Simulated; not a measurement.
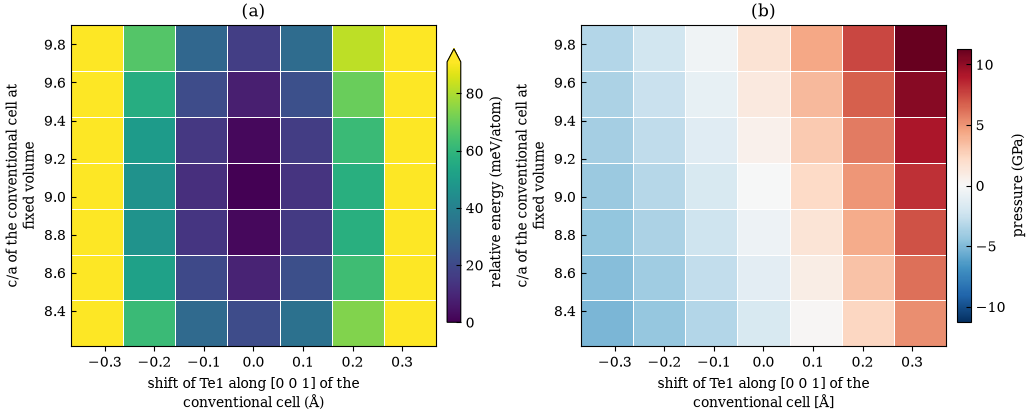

Te₄Pt₃ (R-3m, No. 166; 7 atoms in the cell). The energy is mapped over a free internal coordinate and the cell. Coordinates scanned: (1) shift of Te1 along [0 0 1] of the conventional cell, Cartesian (0 0 1), its symmetry partners moved as symmetry demands (measured in the relaxed cell); (2) c/a of the conventional cell at fixed volume. Nothing is relaxed (all other coordinates fixed). Grid: 7 × 7 points. Points are written as (first, second). Energies are in meV/atom, from the lowest grid point. All numbers below come from DFT PBE, scalar-relativistic, plane waves, PAW. Settings: cutoff 420 eV, k-mesh 12×12×12, gaussian smearing 0.15 eV, no spin polarisation.

Panel (a) is the energy and panel (b) the computed pressure on the same grid.

Drawn: one coloured cell a grid point, one colour for all values above the top of the scale.

Question: How does the pressure vary over the map, and what is it at the lowest grid point?

Answer: It runs from −5.1 GPa at (−0.316 Å, 8.334) to 11.3 GPa at (0.316 Å, 9.783). At the lowest grid point, (0.000 Å, 9.058), it is 0.0 GPa.

PAW datasets: the set soft_1.

The run behind this (7 atoms in its input) took 29 min on 4 threads of Arm Neoverse V1. The command was `dft run input.yaml --threads 4 --pin off --max-ram 8192MiB --backend cpu --events-out ev --progress --plain --runs-dir out`. The host was shared, so the time is rough. The program was a development build.
